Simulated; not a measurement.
Consider HfI₃.

Space group P6_3/mcm. The cell comes from a database of computed structures, not from a measurement.

Input file:

```
crystal:
  lattice:
    - [7.6279619671, 0.0, 0.0]
    - [-3.8139809835, 6.6060088426, 0.0]
    - [0.0, 0.0, 6.46947118]
  atoms:
    - { symbol: Hf, position: [0.0, 0.0, 0.0] }
    - { symbol: Hf, position: [0.0, 0.0, 0.5] }
    - { symbol: I, position: [0.31345303, 0.0, 0.25] }
    - { symbol: I, position: [0.68654697, 0.0, 0.75] }
    - { symbol: I, position: [0.0, 0.31345303, 0.25] }
    - { symbol: I, position: [0.31345303, 0.31345303, 0.75] }
    - { symbol: I, position: [0.0, 0.68654697, 0.75] }
    - { symbol: I, position: [0.68654697, 0.68654697, 0.25] }
basis:
  ecutwfc: 500
  fft_grid_basis: typed
kpoints:
  mp_grid: { grid: [6, 6, 4] }
hamiltonian:
  xc: r2scan
scf:
  occupations: { method: gaussian, width: 0.05 }
output:
  forces: true
  stress: true
  eigenvalues: true
  bader: true
  write_density: true
  volumetric_format: npy
  elf: true
```

Launched as:

```sh
dft run input.yaml --threads 2 --pin off --max-ram 4096MiB --backend cpu --events-out ev --progress --plain --runs-dir out
```

The picture shows the conventional cell (a = 7.63 Å, b = 7.63 Å, c = 6.47 Å, α = 90.00°, β = 90.00°, γ = 120.00°).

These are results of DFT r2SCAN, scalar-relativistic, plane waves, PAW, not measurements.

> How does the converged density differ from a superposition of free atoms?

Hf–I (2.89 Å): Δρ is +0.06 e/Å³ at the midpoint. Hf–Hf (3.23 Å): Δρ is +0.07 e/Å³ at the midpoint. Over the whole cell, outside the masked cores, the largest gain lies at the edge of the masked core of Hf, and the largest loss lies there too, in other directions. In all about 0.21 e an atom is rearranged against the free atoms. Bader charges: Hf +1.70 and I −0.57 e.

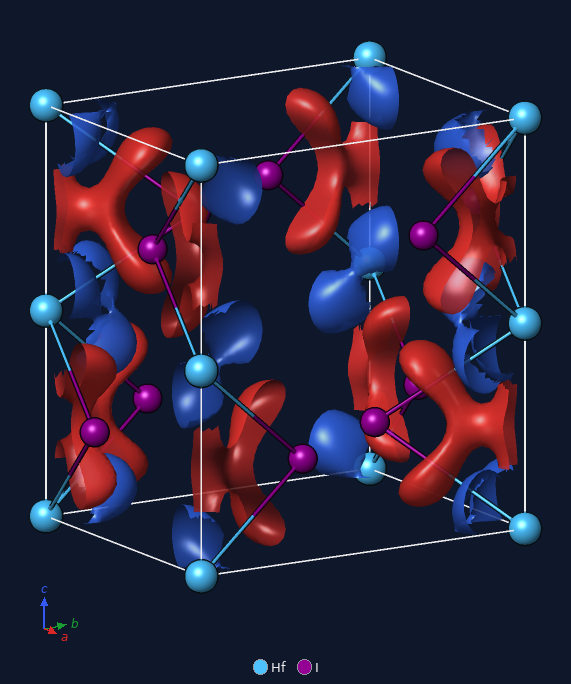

Computed deformation density: red surfaces at +0.04 and blue ones at −0.04 e/Å³, in the conventional cell seen slightly off an axis (the regions close to the nuclei are left out).

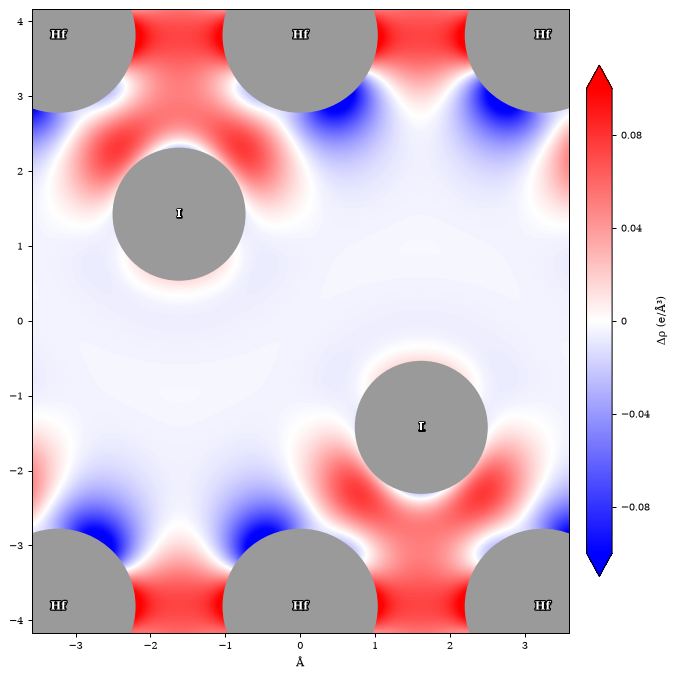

Computed deformation density: a map on the (11̄0) plane of the conventional cell, with grey discs over the atomic cores.

Cores are masked to 1.0 Å (Hf) and 0.9 Å (I).

Core electrons are frozen (PAW), so the fields are smoothed inside the atomic spheres.

Run time: 2.3 min on 2 threads of Arm Neoverse N1, on a shared host, peak memory 1.6 GiB.
